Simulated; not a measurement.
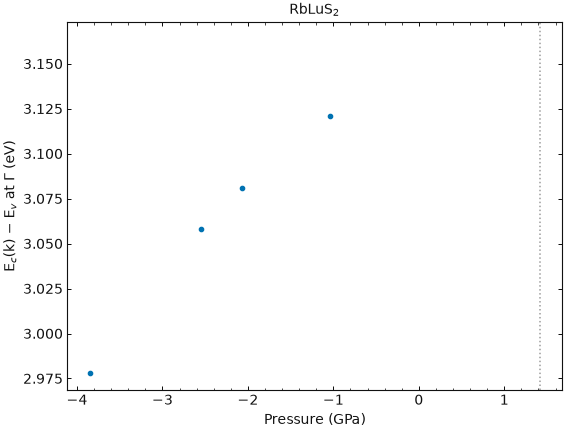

Lowest conduction level at Γ, counted from the valence-band top at Γ. One run is left out (dotted line).

System: RbLuS₂, space group R-3m, 4 atoms in the primitive cell. The cell is scaled at fixed shape and fractional positions. At 26.25 Å³/atom, a = 3.991 Å, c = 22.838 Å (hexagonal axes). Method: PBEsol, built-in PAW set, no spin polarisation, no spin-orbit coupling, 9×9×9 k mesh, 420 eV cutoff, Fermi-Dirac smearing of 0.01 eV.

| pressure | Γ (eV) | volume (Å³/atom) |
| --- | --- | --- |
| −3.8 GPa | 2.98 | 27.30 |
| −2.6 GPa | 3.06 | 26.52 |
| −2.1 GPa | 3.08 | 26.25 |
| −1.0 GPa | 3.12 | 25.73 |

Q: Estimate the values at 1.4 GPa.

A: A fit through the other points gives 3.25 eV at Γ (a straight line). The run itself gives 3.16 eV; the largest miss is 0.09 eV, at Γ, at the end of the range, where the fit has to extrapolate.

The smallest gap over all k points computed is 2.29, 2.23, 2.21, 2.17 and 2.06 eV in turn; it lies up to 1.10 eV under the lowest value plotted. The PAW data sets were made with another functional. Spin-orbit coupling is left out, which matters for Lu. LDA, GGA and most meta-GGA functionals understate gaps. Semilocal functionals put the filled 4f levels of Lu too high. A mesh with an odd division misses points of the zone boundary, where a smaller gap can lie.

Cost: 5 timed runs behind this (inputs of 4 atoms) needed 16 to 52 s of wall time each (median 18 s), on one thread of Arm Neoverse V2. Launch command: `dft run input.yaml --threads 1 --pin off --max-ram 4096MiB --backend cpu --events-out ev --progress --plain --runs-dir out`. The hosts were shared, and the program was a development build.
